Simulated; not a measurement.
# Calculations on YF3

Part 1: Relaxation

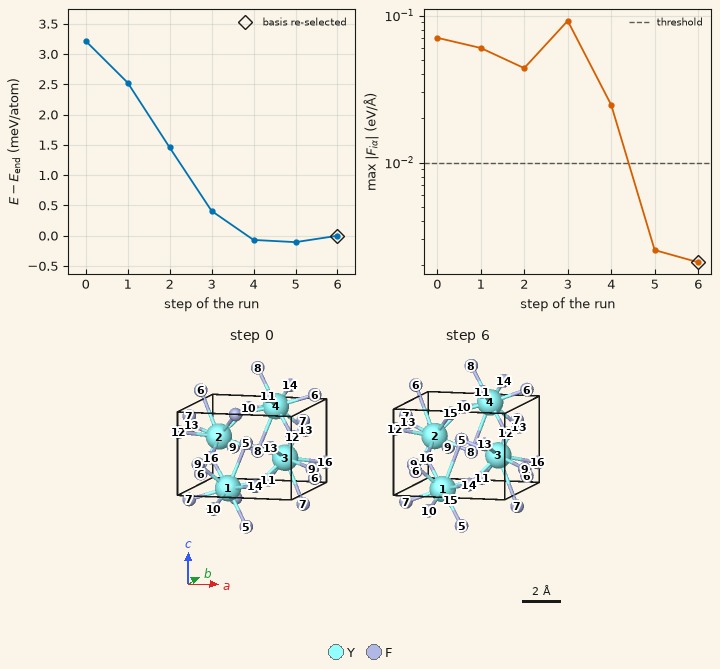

First and last geometry of a relaxation of crystalline YF3 (set up in Pnma), with the history of the run. A ball-and-stick model of the cell of the calculation, seen slightly off an axis.

Case: volume × 1.06, shape and atoms relaxed.

Method: DFT r2SCAN, scalar-relativistic, plane waves, PAW. Set-up: plane-wave cutoff 500 eV; k-point mesh 4 × 4 × 6; occupations gaussian; smearing width 0.02 eV; no spin polarisation; cell relaxed at fixed volume; force threshold 0.01 eV/Å; at most 30 steps.

### Read the history and describe the run.

It converged. The largest moves relative to the cell, 0.12 Å, are those of F5, F6, F7 and F8. F6 goes along [−1 0 3]. By element the largest moves are F 0.12 Å, Y 0.06 Å. The drawn cell changes at constant volume: a 6.395 → 6.241 Å (−2.4 %), b 6.979 → 6.909 Å (−1.0 %), c 4.548 → 4.708 Å (+3.5 %). Some distances before and after: Y1–F5 2.689 → 2.936 Å, Y1–F7 2.289 → 2.208 Å, Y1–F5 (another image) 2.298 → 2.234 Å, Y1–F11 2.327 → 2.306 Å. Bond angles that change, for instance: Y2–F6–Y4 134.3° → 138.9°, Y2–F6–Y4 94.3° → 90.3°. The space group stays Pnma (No. 62). Over 5 accepted moves (6 points after the start) the energy falls by 3.2 meV per atom. Largest force component: 0.071 eV/Å at the start, 0.0021 eV/Å at the end. Pressure: −5.95 GPa at the start and −2.99 GPa at the end. The SCF was repeated once at an unchanged geometry on a basis and grid sized afresh for the cell, which shifted the energy by 0.1 meV per atom at most.

| step | E − E(0), meV/atom | largest force component, eV/Å | pressure, GPa | note |
| --- | --- | --- | --- | --- |
| 0 | 0.00 | 0.0706 | -5.95 |  |
| 1 | -0.69 | 0.0602 | -5.48 |  |
| 2 | -1.76 | 0.0439 | -4.65 |  |
| 3 | -2.81 | 0.0920 | -2.42 |  |
| 4 | -3.29 | 0.0247 | -3.01 |  |
| 5 | -3.32 | 0.0025 | -2.99 |  |
| 6 | -3.22 | 0.0021 | -2.99 | same geometry, new basis |

Part 2: Relaxation

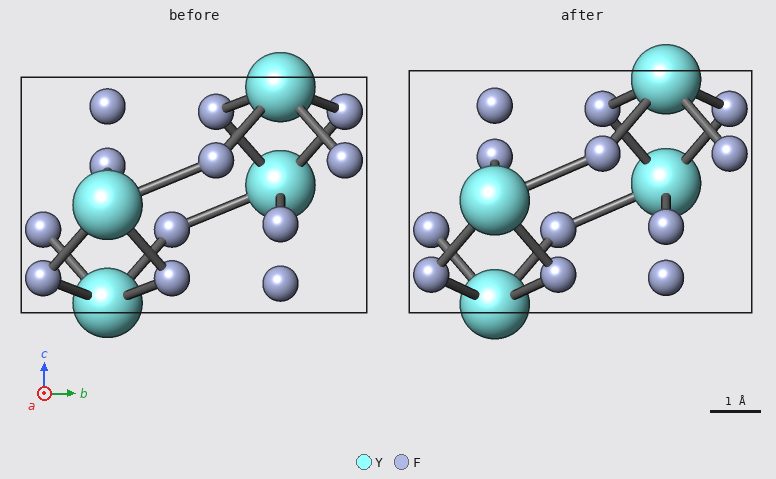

The structure of solid YF$_{3}$ (set up in Pnma) before (left) and after (right) a relaxation, at one scale.

Style: ball-and-stick. Shown: the cell of the calculation, along the a axis.

Case: volume × 1.10, shape and atoms relaxed.

Theory: DFT r2SCAN, scalar-relativistic, plane waves, PAW. (plane-wave cutoff 500 eV; k-point mesh 4 × 4 × 6; occupations gaussian; smearing width 0.02 eV; no spin polarisation; cell relaxed at fixed volume; force threshold 0.01 eV/Å; at most 30 steps)

### What changed between the two?

The energy falls by 4.3 meV per atom in 4 accepted moves (5 points after the start). Largest force component: 0.12 eV/Å at the start, 0.002 eV/Å at the end. The pressure goes from −7.12 to −4.38 GPa. At 1 point the geometry stayed and the basis and grid were re-selected for the new cell (energy shift of 0.1 meV per atom at most each time). The largest moves relative to the cell, 0.11 Å, are those of F atoms. Largest moves by element: F 0.11 Å, Y 0.03 Å. The drawn cell changes at constant volume: a 6.318 → 6.207 Å (−1.8 %), b 6.995 → 6.930 Å (−0.9 %), c 4.766 → 4.897 Å (+2.7 %). Near-neighbour distances that change, for instance: F–Y 2.236 → 2.179 Å, F–Y 2.261 → 2.214 Å, F–Y 2.335 → 2.311 Å. Among the angles between lasting bonds that change: Y–F–Y 138.9° → 143.9°. The space group stays Pnma (No. 62). Cost: 91 s on 4 threads of Oxide Virtual Turin-like Processor (Zen 5), on a shared host, peak memory 1.5 GiB.

Part 3: A change

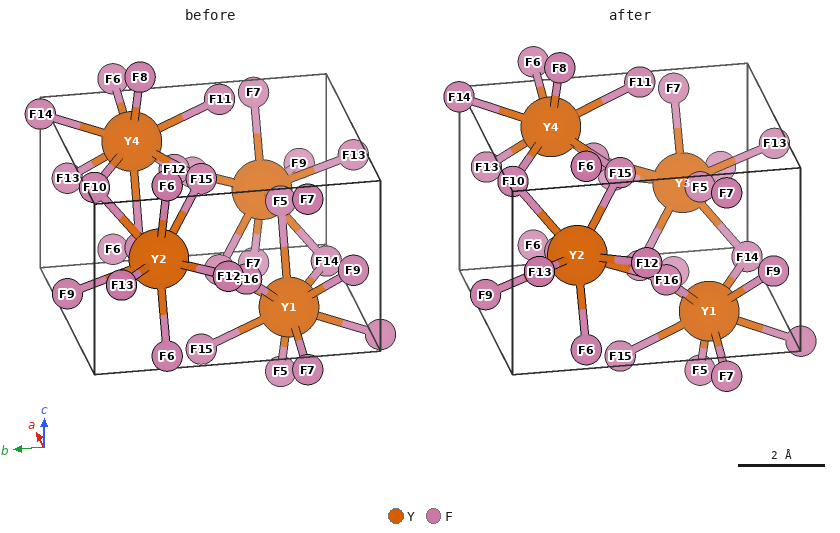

Left: crystalline YF3 (set up in Pnma). Right: the same structure after one change, at the same scale. The picture is a ball-and-stick view of the cell of the calculation, seen from a free direction.

Level of theory: DFT r2SCAN, scalar-relativistic, plane waves, PAW. Settings: plane-wave cutoff 500 eV; k-point mesh 4 × 4 × 6; occupations gaussian; smearing width 0.02 eV; no spin polarisation.

Q: What was changed?

A: The volume is changed by +6.0 %. The cell's shape and the atoms are relaxed at that volume.

Q: And its effect?

A: It costs 9.7 meV per atom. Pressure: 0.0 GPa before, −3.0 GPa after. Cell: a 6.377 → 6.241 Å (−2.1 %), b 6.863 → 6.909 Å (+0.7 %), c 4.376 → 4.708 Å (+7.6 %). Volume +6.0 %. The largest moves relative to the cell, 0.18 Å, are those of F5, F6, F7 and F8. F6 goes along [−1 0 3]. Largest moves by element: F 0.18 Å, Y 0.10 Å. Some distances before and after: F–Y 2.503 → 2.936 Å, F–Y 2.298 → 2.208 to 2.349 Å. The space group stays Pnma (No. 62).
